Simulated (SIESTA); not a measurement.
**Sr$_{3}$SnO: 7 runs along one coordinate**

System: Sr$_{3}$SnO (5 atoms in the cell).
Method: Kohn-Sham DFT of a periodic cell, PBEsol, PseudoDojo 0.4 standard, converted to PSML, no spin polarisation (SIESTA 5.4.2).

The 7 runs differ only in the geometry, by an even scaling of the cell at fixed fractional positions. The structure derives from an entry of the Crystallography Open Database.

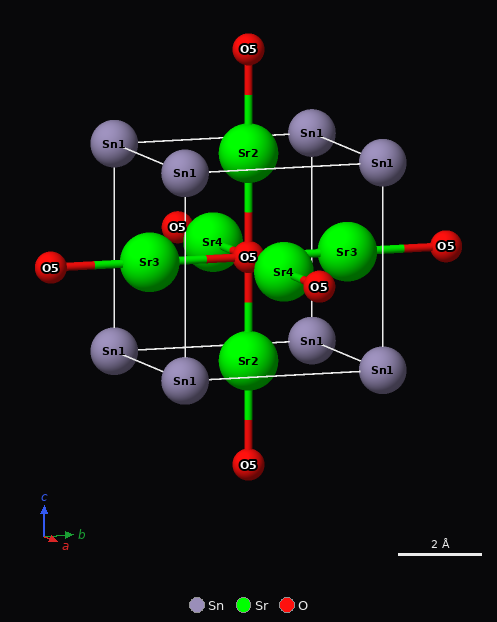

Figure 1. The structure of run 4 (ball-and-stick view of the cell of the calculation, seen slightly off an axis; bonded neighbours outside the cell are drawn too; atoms are numbered from 1 in the order of the input).

**Input of run 4**
```
SystemName                      Sr3SnO
SystemLabel                     Sr3SnO
NumberOfSpecies                 3
NumberOfAtoms                   5
%block ChemicalSpeciesLabel
  1  50 Sn
  2  38 Sr
  3   8 O
%endblock ChemicalSpeciesLabel

LatticeConstant                 1.0 Ang
%block LatticeVectors
     5.1200000000     0.0000000000     0.0000000000
     0.0000000000     5.1200000000     0.0000000000
     0.0000000000     0.0000000000     5.1200000000
%endblock LatticeVectors
AtomicCoordinatesFormat         Fractional
%block AtomicCoordinatesAndAtomicSpecies
     0.0000000000     0.0000000000     0.0000000000  1  Sn
     0.5000000000     0.5000000000     0.0000000000  2  Sr
     0.5000000000     0.0000000000     0.5000000000  2  Sr
     0.0000000000     0.5000000000     0.5000000000  2  Sr
     0.5000000000     0.5000000000     0.5000000000  3  O
%endblock AtomicCoordinatesAndAtomicSpecies

%block kgrid.MonkhorstPack
    4   0   0  0.0
    0   4   0  0.0
    0   0   4  0.0
%endblock kgrid.MonkhorstPack
XC.Functional                   GGA
XC.Authors                      PBEsol
PAO.BasisSize                   DZP
PAO.EnergyShift                 0.003 Ry
Mesh.Cutoff                     800 Ry
OccupationFunction              FD
ElectronicTemperature           0.05 eV
MaxSCFIterations                120
SCF.MustConverge                false
SCF.Mixer.Method                Pulay
SCF.Mixer.Weight                0.25
SCF.Mixer.History               8
SCF.DM.Tolerance                5.0e-05
SCF.H.Tolerance                 1.0e-03 eV
WriteForces                     true
Charge.Mulliken                 end
%block PAO.Basis
  Sn 4
  n=5 0 2
    6.406 0.000
  n=5 1 2
    8.599 0.000
  n=4 2 2
    3.767 0.000
  n=5 2 1
    8.599
  Sr 5
  n=4 0 2
    3.897 0.000
  n=5 0 2
    9.500 0.000
  n=4 1 2
    4.631 0.000
  n=5 1 1
    9.500
  n=4 2 1
    7.000
%endblock PAO.Basis
```

Command:
```bash
siesta Sr3SnO.fdf > Sr3SnO.out 2>&1
```

Run 5 differs from it as follows:
```diff
-     5.1200000000     0.0000000000     0.0000000000
-     0.0000000000     5.1200000000     0.0000000000
-     0.0000000000     0.0000000000     5.1200000000
+     5.1539082729     0.0000000000     0.0000000000
+     0.0000000000     5.1539082729     0.0000000000
+     0.0000000000     0.0000000000     5.1539082729
```

**Results, with one run withheld**

| run | volume per atom (Å³) | free energy per atom, from the lowest run given (meV) | pressure (GPa) |
| --- | --- | --- | --- |
| 1 | 25.233 | 9.85 | 2.71 |
| 2 | 25.770 | 2.90 | 1.46 |
| 3 | 26.307 | 0.00 | 0.31 |
| 4 | 26.844 | 0.67 | −0.70 |
| 5 | 27.380 | ? | ? |
| 6 | 27.917 | 11.50 | −2.46 |
| 7 | 28.454 | 20.97 | −3.17 |

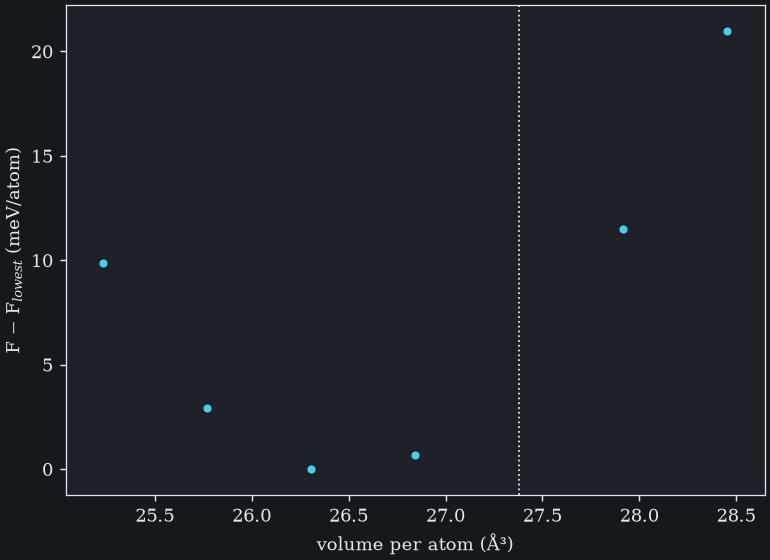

Figure 2. Free energy per atom of the runs given; the dotted line marks run 5.

Fit the runs given and predict run 5.

A cubic polynomial in V^(−2/3) (the Birch–Murnaghan form), fitted to the 6 runs given, misses them by at most 0.02 meV per atom. With x = V^(−2/3) − 0.11190 Å⁻², it reads F = 0.20877 − 1063 x + 7.5242e+05 x² + 1.0409e+06 x³ (meV per atom). At run 5 it gives 4.63 meV per atom, and the run itself gives 4.62. The slope of the fit gives a pressure −dF/dV of −1.63 GPa there, and the run prints −1.63 GPa. The fit has its minimum at 26.464 Å³ per atom, where V d²F/dV² gives 51.5 GPa: the bulk modulus at this level, since symmetry fixes the shape and the positions.

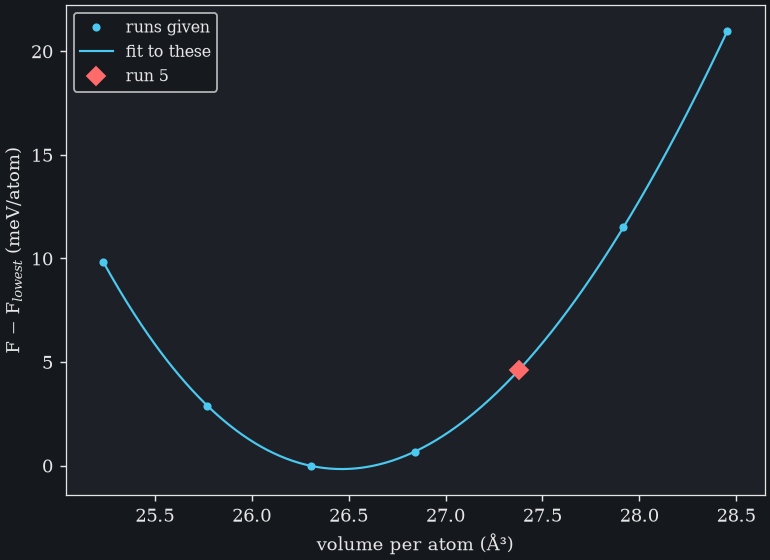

Figure 3. The fit and the withheld run.

**Some lines of the output (run 5)**
```
[...]
outcell: Cell volume (Ang**3)        :    136.9021
stepf: Fermi-Dirac step function
siesta: Etot    =     -5380.493273
siesta: FreeEng =     -5380.498442
        iscf     Eharris(eV)        E_KS(eV)     FreeEng(eV)     dDmax    Ef(eV) dHmax(eV)
siesta: E_KS(eV) =            -5384.8061
siesta: E_KS - E_eggbox =     -5384.8061
siesta: Etot    =     -5384.806072
siesta: FreeEng =     -5384.809589
siesta:         Fermi =      -5.107758
siesta: Cell volume =        136.902083 Ang**3
    Orbital volume contribution        =           7.817122 eV
```

Notes: Points of doubt noted for this run: mulliken charges of long orbitals. With a small basis of atomic orbitals these values can differ much from converged plane-wave results.

Timing: 7 timed runs behind this (PBEsol single point; inputs of 5 atoms) took 1.8 to 2.6 min of wall time each (median 2.3 min), on one thread of Arm Neoverse V2. Launch command of the longest: `siesta < Sr3SnO.fdf > Sr3SnO.out 2>&1`. The hosts were shared with other jobs.
